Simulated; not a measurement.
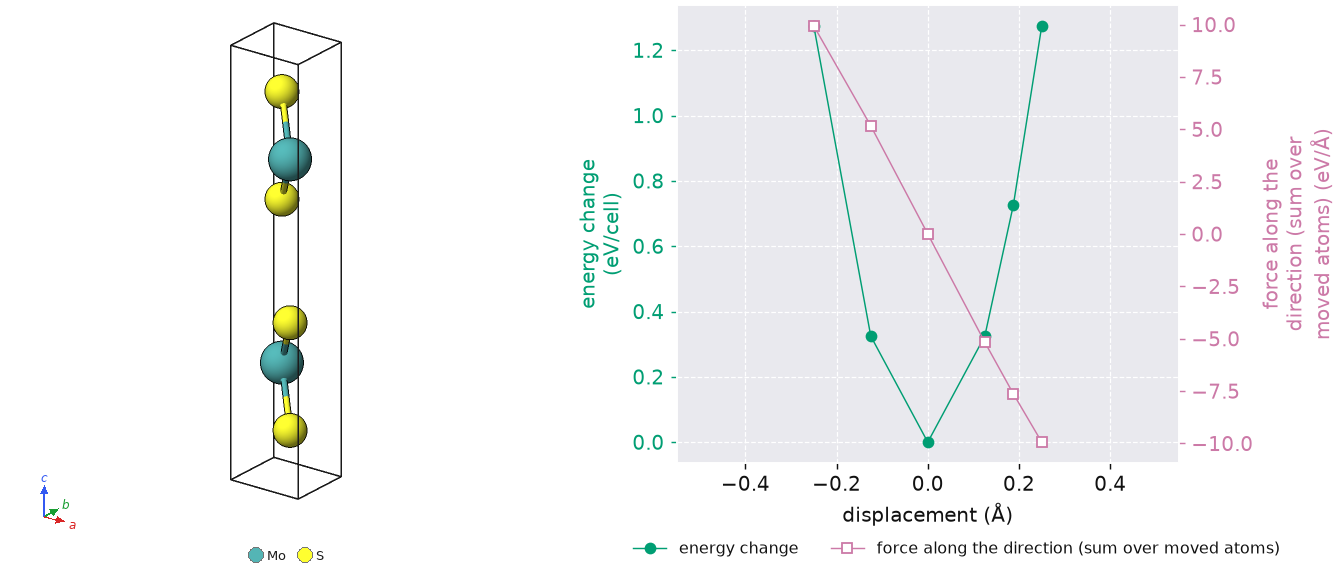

The plot gives the computed energy change and force along the direction (sum over moved atoms) against displacement for MoS₂, space group P6_3/mmc (No. 194). The cell is drawn beside the plot.

The given structure:
```
CELL_PARAMETERS angstrom
3.14143 0.00000 0.00000
-1.57072 2.72056 0.00000
0.00000 0.00000 12.57882
ATOMIC_POSITIONS crystal
Mo 0.33333 0.66667 0.25000
Mo 0.66667 0.33333 0.75000
S 0.33333 0.66667 0.62605
S 0.66667 0.33333 0.12605
S 0.33333 0.66667 0.87395
S 0.66667 0.33333 0.37395
```

Calculation: all atoms of one element of a crystal moved along a line, all else fixed, by plane-wave density functional theory with PAW datasets, free energies less that of the undisturbed cell; scalar-relativistic. Level: PBEsol, no spin polarisation.

- wave cutoff: 420 eV
- k mesh: 12×12×2
- occupations: Gaussian
- smearing width: 0.05 eV
- k shift: (0, 0, 0) (mesh steps)
- start: relaxed
- moved element: Mo
- direction: (0, 1, 0) (Cartesian unit vector)

The points at displacement −0.375, −0.125, 0.25 and 0.5 follow from computed ones by symmetry.

The points at displacement −0.5000 Å, −0.3750 Å, 0.3125 Å, 0.3750 Å, 0.4375 Å and 0.5000 Å are left out of the plot. What values does the calculation give there?

```csv
displacement (Å),energy change (eV/cell),force along the direction (sum over moved atoms) (eV/Å)
-0.5000,4.65,16.1
-0.3750,2.78,13.8
0.3125,1.96,-12.1
0.3750,2.78,-13.8
0.4375,3.68,-15.1
0.5000,4.65,-16.1
```

Keep in mind: gap closes along the scan on a mesh chosen for the insulator.

Cost: 7 of the runs behind this (PBEsol single point; inputs of 6 atoms) took 4.8 to 20 s of wall time each (median 17 s), on one thread of Intel Xeon Platinum 8488C (Sapphire Rapids). Launch command: `dft run input.yaml --threads 1 --pin off --max-ram 2560MiB --backend cpu --events-out ev --progress --plain --runs-dir out`. The hosts were shared, and the program was a development build.
